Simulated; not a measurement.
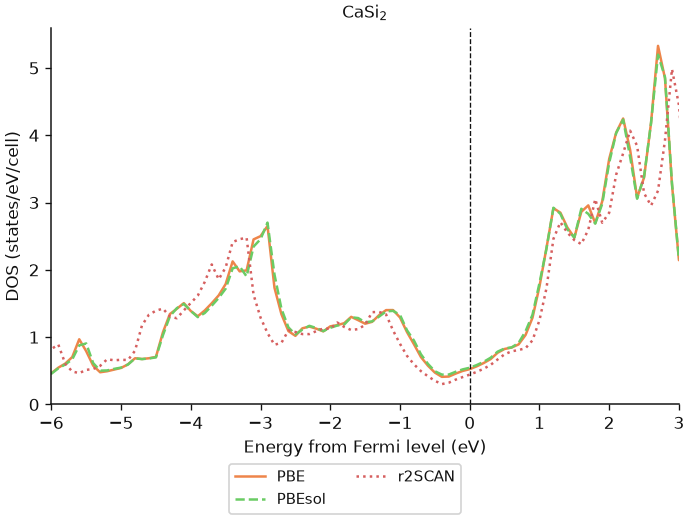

Total densities of states of CaSi2, space group P-3m1, 3 atoms in the cell, by three methods on the same cell. Each is counted from its own Fermi level.

**How do the methods compare?**

PBE gives a metal with about 0.53 states per eV and cell at the Fermi level, PBEsol gives a metal with about 0.55 states per eV and cell at the Fermi level and r2SCAN gives a metal with about 0.45 states per eV and cell at the Fermi level. In the window shown, the tallest filled peak lies at −2.9 eV in PBE, −2.9 eV in PBEsol and −3.2 eV in r2SCAN.

Settings. PBE: DFT PBE, scalar-relativistic, plane waves, PAW, no spin polarisation, 12×12×10 k mesh, 420 eV cutoff. PBEsol: DFT PBEsol, scalar-relativistic, plane waves, PAW, no spin polarisation, 12×12×10 k mesh, 420 eV cutoff. r2SCAN: DFT r2SCAN, scalar-relativistic, plane waves, PAW, no spin polarisation, 12×12×10 k mesh, 500 eV cutoff.

Wall time of the runs with 3 atoms in the input: PBEsol single point, 56 s; PBE single point, 58 s; r2SCAN single point, 90 s. They ran on one thread of Arm Neoverse V1. This isn't a like-for-like benchmark. The hosts were shared with other jobs. The program was a development build.
